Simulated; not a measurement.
Nudged elastic band, with input and output: Ti₈HC₄ (part 3 of 3)

Ti₈HC₄ (defect cell, 13 atoms in the cell); DFT PBE, scalar-relativistic, plane waves, PAW, no spin polarisation; cutoff 420 eV, 5×5×5 k-mesh, Gaussian smearing of 0.1 eV. The structure derives from a Materials Project entry. It belongs to a series of runs on one base structure; here: climbing-image band for the jump of H by 3.08 A.

Geometry of the input (Å; fractional positions):
```
0.0000  3.5605  4.8273
-3.0835  -1.7803  4.8273
3.0835  -1.7803  4.8273
Ti 0.2450  0.2453  0.2450
Ti 0.2458  0.7440  0.7442
Ti 0.7442  0.7440  0.2458
Ti 0.7442  0.2458  0.7442
Ti 0.7548  0.7550  0.7548
Ti 0.7541  0.2557  0.2558
Ti 0.2558  0.2557  0.7541
Ti 0.2559  0.7540  0.2559
C  0.5001  0.4997  0.5001
C  0.4999  0.0000  0.0001
C  0.0001  0.0000  0.4999
C  -0.0002  0.4999  -0.0002
H  -0.0001  -0.0002  -0.0001
```

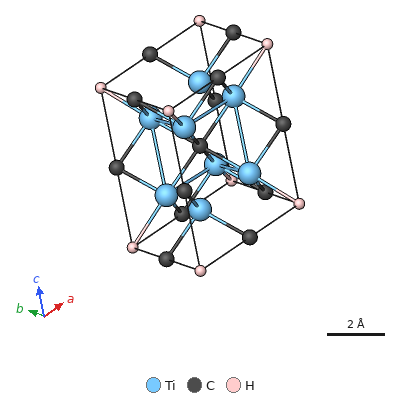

The input geometry (ball-and-stick view of the cell of the calculation, seen slightly off an axis). An atom can appear more than once, as a periodic image.

```
SCF converged after 6 iterations
Free energy (F): -21024.395680 eV
Harris-Foulkes:  -21024.395680 eV  (|F-HF|=2.93e-8)
Internal energy: -21024.351655 eV  (E = F + TS)
E sigma→0 (E₀):  -21024.373667 eV
Entropy (-TS):   -0.044025 eV (-3.387 meV/atom)
Fermi energy:    13.291575 eV
--- Per-component energies (eV) ---
  E_band       = -1169.099736
  E_kinetic    = 2562.159448
  E_local      = -7126.842961  (includes V_loc(G=0)·N_el)
  E_nonlocal   = 162.397245
  E_hartree    = 2929.534712
  E_xc         = -990.854903
  E_vxc        = -1238.914634  (∫ρ·V_xc dr)
  E_paw        = -8773.356378  (= ΣΔE_a)
  E_vpaw       = -1386.973528  (= ΣTr[D̂ρ^β])
  E_aug_tail   = -0.000249  (compensation charges beyond the density's cutoff)
  E_ewald      = -9787.388569
  E_smearing   = -0.044025  (= −TS)
  E_closure    = -0.000000  (closes the sum)
  Σ components = -21024.395680   (vs F -21024.395680, Δ=0.00e0)
--- Forces (eV/Å), atoms counted from 1 ---
  atom   1  Ti     0.00051960     0.00652791     0.00427808
  atom   2  Ti    -0.00075222     0.00038604    -0.00948809
  atom   3  Ti    -0.00528372    -0.00351111     0.00421191
  atom   4  Ti     0.00404303    -0.00258877     0.00889566
  atom   5  Ti    -0.00033300     0.00270436     0.00001082
  atom   6  Ti    -0.01858132     0.01045396     0.00533259
  atom   7  Ti    -0.00238652    -0.00084989     0.00007149
  atom   8  Ti     0.00003901    -0.00007360     0.01116777
  atom   9  C     -0.00067525     0.00129517     0.00052935
  atom  10  C      0.00330066    -0.00199144    -0.01561007
  atom  11  C     -0.00141264     0.00002156     0.00050741
  atom  12  C     -0.00028703     0.00008006     0.00543114
  atom  13  H      0.02180479    -0.01245060    -0.01533256
  max |Σ_I F_I| component: 5.52e-6 eV/Å
--- Band table (eV; the first three rows and the last of 63) ---
  k-point 0: bands = ["-43.4457", "-43.4110", "-43.4001", "-43.3780", "-43.2364", "-43.2111", "-43.1055", "-43.0519", "-19.9978", "-19.9192", "-19.9152", "-19.9123", "-19.9092", "-19.9041", "-19.8614", "-19.6838", "-19.6044", "-19.5807", "-19.5681", "-19.5369", "-19.5216", "-19.5006", "-19.4943", "-19.4801", "-19.4340", "-19.4146", "-19.3565", "-19.3230", "-19.3068", "-19.3062", "-19.2851", "-19.2163", "1.8872", "3.3551", "3.3608", "3.3635", "7.2871", "8.2391", "8.2699", "8.4292", "9.1910", "10.4205", "10.4983", "10.5026", "10.5864", "10.6881", "10.6965", "10.6971", "10.7206", "11.5881", "11.6300", "11.6856", "12.0853", "12.3276", "12.4406", "13.3047", "13.7892", "13.9079", "14.1357", "14.1363", "14.3671", "15.2051", "15.2702", "15.6838", "15.7420", "15.7490", "16.0987", "16.1730", "16.2114", "16.2176"]
  k-point 1: bands = ["-43.4413", "-43.4086", "-43.4033", "-43.3804", "-43.2354", "-43.2130", "-43.1041", "-43.0538", "-19.9774", "-19.9040", "-19.9037", "-19.9026", "-19.8810", "-19.8668", "-19.8427", "-19.6881", "-19.5966", "-19.5963", "-19.5700", "-19.5605", "-19.5275", "-19.5107", "-19.4939", "-19.4818", "-19.4468", "-19.4234", "-19.3852", "-19.3320", "-19.3131", "-19.3096", "-19.2828", "-19.2461", "2.0391", "3.2421", "3.3578", "3.3612", "7.4037", "8.3710", "8.4330", "8.5703", "9.2355", "10.2358", "10.2821", "10.3301", "10.4259", "10.5759", "10.5910", "10.6410", "10.7476", "11.8186", "11.8921", "11.9582", "12.2084", "12.3669", "12.4679", "13.2547", "13.7302", "13.8830", "13.9848", "14.0540", "14.3707", "14.9651", "15.1665", "15.2573", "15.4003", "15.4975", "15.6386", "15.6647", "15.8286", "16.0728"]
  k-point 2: bands = ["-43.4315", "-43.4111", "-43.4036", "-43.3855", "-43.2334", "-43.2164", "-43.1016", "-43.0572", "-19.9336", "-19.8968", "-19.8774", "-19.8740", "-19.8272", "-19.8258", "-19.7610", "-19.7025", "-19.6358", "-19.6057", "-19.5767", "-19.5704", "-19.5530", "-19.5450", "-19.4904", "-19.4773", "-19.4706", "-19.4459", "-19.4279", "-19.3447", "-19.3215", "-19.3178", "-19.2980", "-19.2808", "2.4312", "2.8978", "3.3608", "3.3622", "7.5906", "8.6999", "8.9140", "8.9210", "9.3201", "9.6953", "9.7900", "9.8608", "10.0301", "10.5180", "10.5958", "10.7296", "10.8319", "12.1025", "12.1586", "12.2124", "12.5121", "12.6945", "12.7074", "13.0438", "13.2900", "13.6950", "14.0095", "14.1217", "14.2255", "14.5633", "14.8198", "14.8238", "14.9086", "15.1828", "15.2400", "15.4165", "15.4620", "15.6558"]
  k-point 62: bands = ["-43.4265", "-43.4192", "-43.3949", "-43.3885", "-43.2380", "-43.2126", "-43.1059", "-43.0547", "-19.9043", "-19.8977", "-19.8552", "-19.8444", "-19.7966", "-19.7800", "-19.7413", "-19.7093", "-19.6884", "-19.6551", "-19.5906", "-19.5838", "-19.5618", "-19.5364", "-19.5083", "-19.4830", "-19.4750", "-19.4360", "-19.3882", "-19.3815", "-19.3435", "-19.3351", "-19.3259", "-19.2450", "2.5346", "2.8481", "3.3477", "3.3757", "7.3160", "8.7500", "8.9908", "9.0579", "9.3487", "9.7672", "9.8436", "9.9142", "10.3067", "10.3572", "10.6043", "10.8122", "10.9323", "12.0456", "12.1621", "12.2054", "12.5753", "12.7240", "12.7855", "13.1297", "13.1816", "13.2951", "13.6427", "13.8592", "14.2225", "14.4632", "14.5721", "14.6302", "14.9919", "15.1065", "15.3025", "15.7452", "15.8121", "15.8735"]
this run last wrote the band of iteration 4 to [file]
--- NEB band (5 images, 4 band iterations, 94 SCF iterations) ---
  forward barrier  = 1.215216 eV
  backward barrier = 1.215216 eV
  lagrangian_above_aufbau_ev (what the smearing adds, to first order; not taken off the barriers): saddle image -0.023634 eV, end points -0.024249 and -0.024249 eV
  climbing image's point = of an order that was not read
  energies are F+E_penalty+E_count in eV, relative to image 0
  image     s (Å)  Δ vs image 0  max|band force component| (eV/Å)
      0    0.0000      0.000000                                 —
      1    0.7479      0.539927                          1.104e-2
  *   2    1.4959      1.215216                          2.168e-2
      3    2.2436      0.540430                          9.788e-3
      4    2.9912      0.000000                                 —
  climbing-image geometry (image 2):
  cell:  # Å, volume = 158.9971 Å³
    - [0.0, 3.5605357783, 4.8273270014]
    - [-3.0835144351, -1.7802678891, 4.8273270014]
    - [3.0835144351, -1.7802678891, 4.8273270014]
  atoms:
    - { symbol: Ti, position: [0.2502108962892003, 0.24578470091465482, 0.24243699024175536] }
    - { symbol: Ti, position: [0.24352299663002158, 0.7434743768848853, 0.7469773350653136] }
    - { symbol: Ti, position: [0.7458282881579632, 0.7501677509330847, 0.24243747884108857] }
    - { symbol: Ti, position: [0.7437506668267423, 0.24370114005965382, 0.7307540914394597] }
    - { symbol: Ti, position: [0.7542909040053117, 0.7499246603584518, 0.7572440104538306] }
    - { symbol: Ti, position: [0.7563005326740448, 0.25624988069489607, 0.26917018243609103] }
    - { symbol: Ti, position: [0.24996716993206794, 0.2542472691505539, 0.7572439235848165] }
    - { symbol: Ti, position: [0.25657748564664173, 0.7565293257934449, 0.25283370126800736] }
    - { symbol: C, position: [0.49336191223235126, 0.5067378231880555, 0.49989478664261505] }
    - { symbol: C, position: [0.49858277255404404, -0.0014632686499033987, -0.0028796632859849625] }
    - { symbol: C, position: [0.0067856205011061765, -0.006685232122665669, 0.49989520405519905] }
    - { symbol: C, position: [0.0014597820779789494, 0.501413739162142, 0.0026106650012965305] }
    - { symbol: H, position: [-0.2509999412274738, 0.24893838063274654, 0.0010019084565118402] }
```

### The last band as extended XYZ (Å, eV, eV/Å)
```
13
Lattice="0.0000 3.5605 4.8273 -3.0835 -1.7803 4.8273 3.0835 -1.7803 4.8273" Properties=species:S:1:pos:R:3:forces:R:3 image=0 energy=-21025.61090
Ti   -0.0008   -0.0005    3.5496    0.0062   0.0037  -0.0039
Ti    0.0005   -1.7741    8.3707   -0.0001   0.0027   0.0025
Ti   -1.5361    0.8875    8.3707    0.0022  -0.0014   0.0026
Ti    1.5369    0.8873    8.3712   -0.0043  -0.0025   0.0027
Ti   -0.0009   -0.0005   10.9317    0.0064   0.0038  -0.0017
Ti    0.0003    1.7743    6.1098    0.0016  -0.0049  -0.0018
Ti    1.5367   -0.8869    6.1098   -0.0034   0.0039  -0.0018
Ti   -1.5359   -0.8868    6.1105    0.0010   0.0006  -0.0031
C     0.0012    0.0007    7.2408   -0.0145  -0.0086  -0.0024
C     0.0001    1.7799    2.4138    0.0013   0.0031  -0.0035
C     1.5415   -0.8898    2.4138    0.0033  -0.0005  -0.0033
C    -1.5419   -0.8902    2.4115   -0.0003  -0.0002   0.0088
H     0.0003    0.0002   -0.0024    0.0005   0.0003   0.0049
13
Lattice="0.0000 3.5605 4.8273 -3.0835 -1.7803 4.8273 3.0835 -1.7803 4.8273" Properties=species:S:1:pos:R:3:forces:R:3 image=1 energy=-21025.07097
Ti    0.0048    0.0123    3.5499   -0.0154  -0.1011  -0.0254
Ti    0.0124   -1.7567    8.3663   -0.0534  -0.0351  -0.0159
Ti   -1.5687    0.8891    8.3966   -0.0583  -0.0960   0.0094
Ti    1.5116    0.8758    8.3292   -0.0344  -0.1520   0.0599
Ti    0.0075    0.0108   10.9313   -0.0782  -0.0640   0.0263
Ti    0.0022    1.7471    6.1523   -0.1171  -0.1055  -0.0570
Ti    1.5533   -0.9131    6.0848   -0.0577  -0.0908  -0.0040
Ti   -1.5281   -0.8672    6.1152   -0.0036  -0.0621   0.0168
C    -0.0119   -0.0197    7.2409   -0.0344  -0.0620  -0.0002
C    -0.0003    1.7851    2.3861   -0.0432  -0.0843  -0.0053
C     1.5512   -0.8729    2.4134   -0.0694  -0.1187  -0.0004
C    -1.5381   -0.8875    2.4400   -0.0488  -0.0789  -0.0010
H    -0.3794   -0.6696   -0.0045    0.6139   1.0506  -0.0031
13
Lattice="0.0000 3.5605 4.8273 -3.0835 -1.7803 4.8273 3.0835 -1.7803 4.8273" Properties=species:S:1:pos:R:3:forces:R:3 image=2 energy=-21024.39568
Ti   -0.0103    0.0217    3.5647    0.0005   0.0065   0.0043
Ti    0.0108   -1.7863    8.3705   -0.0008   0.0004  -0.0095
Ti   -1.5656    0.8884    8.3920   -0.0053  -0.0035   0.0042
Ti    1.5018    0.9134    8.2943    0.0040  -0.0026   0.0089
Ti    0.0226    0.0025   10.9168   -0.0003   0.0027   0.0000
Ti    0.0398    1.7574    6.1873   -0.0186   0.0105   0.0053
Ti    1.5510   -0.9107    6.0895   -0.0024  -0.0008   0.0001
Ti   -1.5532   -0.8834    6.1111    0.0000  -0.0001   0.0112
C    -0.0211   -0.0354    7.2410   -0.0007   0.0013   0.0005
C    -0.0044    1.7830    2.3859    0.0033  -0.0020  -0.0156
C     1.5620   -0.8539    2.4136   -0.0014   0.0000   0.0005
C    -1.5381   -0.8921    2.4401   -0.0003   0.0001   0.0054
H    -0.7645   -1.3387   -0.0051    0.0218  -0.0125  -0.0153
13
Lattice="0.0000 3.5605 4.8273 -3.0835 -1.7803 4.8273 3.0835 -1.7803 4.8273" Properties=species:S:1:pos:R:3:forces:R:3 image=3 energy=-21025.07047
Ti   -0.0125    0.0241    3.5693    0.0539   0.0986   0.0095
Ti   -0.0141   -1.8025    8.3663    0.0037   0.0637  -0.0159
Ti   -1.5499    0.8801    8.3773    0.0799   0.0640  -0.0255
Ti    1.5393    0.9236    8.3292    0.1144   0.1059   0.0597
Ti    0.0258    0.0017   10.9122    0.0499   0.0954  -0.0040
Ti    0.0300    1.7952    6.1524    0.0328   0.1541  -0.0568
Ti    1.5362   -0.9018    6.1040    0.0164   0.0998   0.0264
Ti   -1.5547   -0.9132    6.1152    0.0519   0.0342   0.0167
C    -0.0101   -0.0166    7.2408    0.0682   0.1195  -0.0004
C    -0.0042    1.7784    2.3860    0.0514   0.0795  -0.0052
C     1.5530   -0.8698    2.4136    0.0366   0.0610  -0.0002
C    -1.5421   -0.8944    2.4401    0.0439   0.0817  -0.0013
H    -1.1512   -2.0065   -0.0045   -0.6030  -1.0572  -0.0031
13
Lattice="0.0000 3.5605 4.8273 -3.0835 -1.7803 4.8273 3.0835 -1.7803 4.8273" Properties=species:S:1:pos:R:3:forces:R:3 image=4 energy=-21025.61090
Ti    0.0056   -0.0027    3.5434    0.0022  -0.0014   0.0026
Ti   -0.0049   -1.7831    8.3712   -0.0043  -0.0025   0.0027
Ti   -1.5426    0.8896    8.3770    0.0062   0.0037  -0.0039
Ti    1.5422    0.8963    8.3707   -0.0001   0.0027   0.0025
Ti   -0.0050    0.0033   10.9372   -0.0034   0.0039  -0.0018
Ti    0.0058    1.7836    6.1105    0.0010   0.0006  -0.0031
Ti    1.5409   -0.8906    6.1044    0.0064   0.0038  -0.0017
Ti   -1.5414   -0.8961    6.1098    0.0016  -0.0049  -0.0018
C    -0.0003    0.0003    7.2411    0.0033  -0.0005  -0.0033
C    -0.0001    1.7802    2.4115   -0.0003  -0.0002   0.0088
C     1.5429   -0.8894    2.4135   -0.0145  -0.0086  -0.0024
C    -1.5416   -0.8905    2.4138    0.0013   0.0031  -0.0035
H    -1.5415   -2.6702   -0.0024    0.0005   0.0003   0.0049
```

### Key numbers

```csv
quantity,value
outcome,converged
"highest image above the start",1.215 eV
"highest image above the end",1.215 eV
electrons treated,113
hardware,"4 threads of Arm Neoverse V2, 24 GiB of memory available, shared host"
wall time,4.7 min (CPU time 15 min)
peak memory,2.3 GiB
```

The order of the saddle point was not checked.
